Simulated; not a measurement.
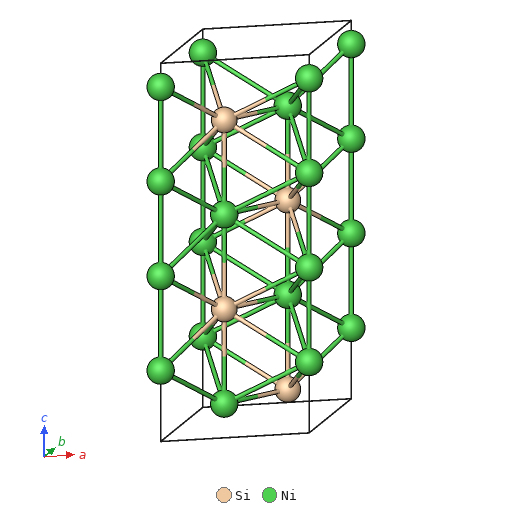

System: SiNi₂, space group P6_3/mmc (No. 194). The picture shows the cell.

Structure:
```xyz
12
Lattice="-3.8685 0.0000 0.0000 -1.9342 -3.3502 0.0000 0.0000 0.0000 9.8340" Properties=species:S:1:pos:R:3 pbc="T T T"
Si   -1.9342   -1.1167    3.0731
Si   -1.9342   -1.1167    7.9901
Si   -3.8685   -2.2335    0.6146
Si   -3.8685   -2.2335    5.5316
Ni    0.0000    0.0000    4.3024
Ni    0.0000    0.0000    9.2193
Ni   -1.9342   -3.3502    1.8439
Ni   -1.9342   -3.3502    6.7609
Ni   -1.9342   -1.1167    0.6146
Ni   -1.9342   -1.1167    5.5316
Ni   -3.8685   -2.2335    3.0731
Ni   -3.8685   -2.2335    7.9901
```

Calculation: rigid slide of a crystal across a plane by tilting cell vector c, one fault a cell, unrelaxed, by plane-wave density functional theory with PAW datasets, free energies less that of the undisturbed cell; scalar-relativistic. Level: PBEsol, no spin polarisation.

wave cutoff 420 eV; k mesh 14×14×5; occupations Gaussian; smearing width 0.15 eV; k shift (0, 0, 0) (mesh steps); start relaxed; height of the cut 0 (fraction of cell vector c); slip vector (1, 0) (multiples of cell vectors a and b).

The points at slip 0.6 and 0.8 follow from computed ones by symmetry.

Describe the result: the fault energy and shear traction against slip. The slip takes the values 0.0, 0.1, 0.2, 0.4, 0.6, 0.8.

The highest fault energy among the points, a lower bound to the barrier to rigid slip along this vector, is 8760 mJ/m² at slip 0.4; no local minimum, hence no metastable fault, shows among the points. The shear traction goes from 0 GPa at slip 0.0 to −57 GPa at 0.8, not monotonically, with a high of 89 GPa at 0.4 and a low of −89 GPa at 0.6.

| slip (fraction of the slip vector) | fault energy (mJ/m²) | shear traction (GPa) |
| --- | --- | --- |
| 0.0 | 0.0 | 0 |
| 0.1 | 327.0 | 19 |
| 0.2 | 1740.8 | 57 |
| 0.4 | 8756.7 | 89 |
| 0.6 | 8756.7 | −89 |
| 0.8 | 1740.8 | −57 |

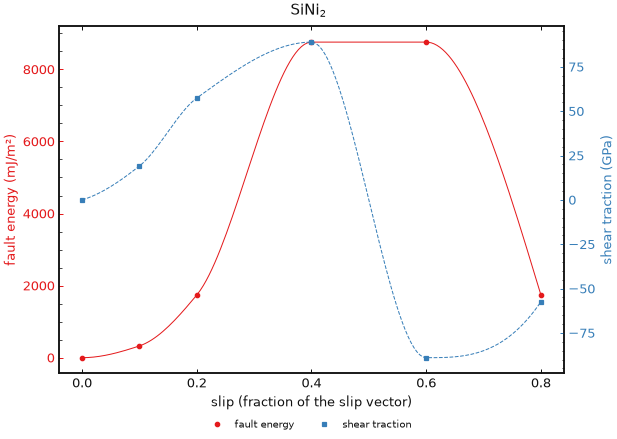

Limits of the calculation: atoms far too close at some points of the scan; no spin polarisation, a magnetic state may lie lower.

Timing: 4 of the runs behind this (PBEsol single point; inputs of 12 atoms) needed 24 s to 4.8 min of wall time each, on 2 threads of Intel Xeon Platinum 8259CL (Skylake/Cascade Lake). Launch command: `dft run input.yaml --threads 2 --pin off --max-ram 5120MiB --backend cpu --events-out ev --progress --plain --runs-dir out`. The hosts were shared, so the times are rough. The program was a development build.
